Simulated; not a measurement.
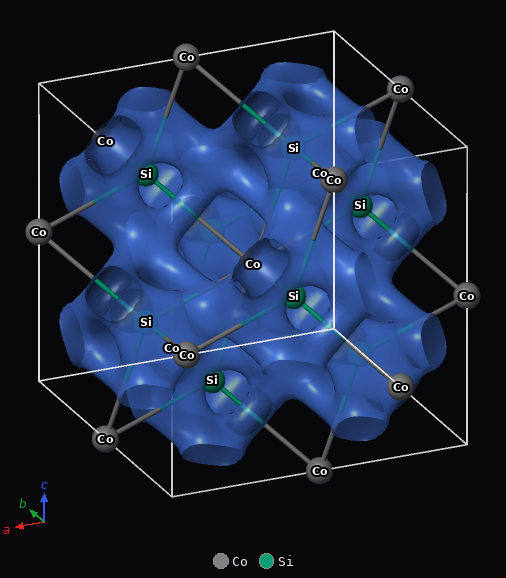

*CoSi2. Isosurface of the electron localisation function at 0.55 (blue), seen at an oblique angle. Only the valence region is drawn (cores and ρ < 0.01 e/Å³ removed). Sticks mark near contacts.*

Space group Fm-3m; changed on purpose from its base cell (all Si atoms moved 0.2 A in one direction; relaxed back); computed without spin polarisation.

These are results of an electronic-structure code, DFT PBEsol, scalar-relativistic, plane waves, PAW, not measurements.

Input file:

```
crystal:
  lattice:
    - [0.0, 2.6562539721, 2.6562539721]
    - [2.6562539721, 0.0, 2.6562539721]
    - [2.6562539721, 2.6562539721, 0.0]
  atoms:
    - { symbol: Co, position: [-0.0265090973, 0.0122944167, -0.0208634057] }
    - { symbol: Si, position: [0.2632545486, 0.2438527917, 0.2604317028] }
    - { symbol: Si, position: [0.7632545486, 0.7438527917, 0.7604317028] }
basis:
  ecutwfc: 420
kpoints:
  mp_grid: { grid: [12, 12, 12] }
hamiltonian:
  xc: pbesol
scf:
  occupations: { method: gaussian, width: 0.15 }
output:
  forces: true
  stress: true
  eigenvalues: true
  write_density: true
  write_potential: true
  elf: true
  volumetric_format: npy
relax:
  adjacent_minimum: "off"
  f_tol: 0.01
  max_steps: 80
  cell: { stress_tol: 0.1 }
```

Command:

```sh
dft run input.yaml --threads 1 --pin off --max-ram 2560MiB --backend cpu --events-out ev --progress --plain --runs-dir out
```

Below, planes, directions and counts refer to the conventional cell (a = 5.31 Å, b = 5.31 Å, c = 5.31 Å, α = 90.00°, β = 90.00°, γ = 90.00°).

The fields are those of the run's last geometry, not of the input's.

**What do the ELF domains correspond to?**

The surface consists of one network that runs through the whole crystal, counted in one cell of 12 atoms. Regions shared between cells count once.

Values along some short contacts:
Co–Si (2.30 Å): the ELF peaks at about 0.75 in the valence shell of Si, 0.9 Å from its nucleus, and is about 0.50 at the midpoint.

Time and hardware: the PBEsol cell relaxation behind this (3 atoms in its input) took 4.7 min of wall time on one thread of Arm Neoverse V2, with a peak memory of 0.88 GiB. The host was shared, so the time is rough. The program was a development build.
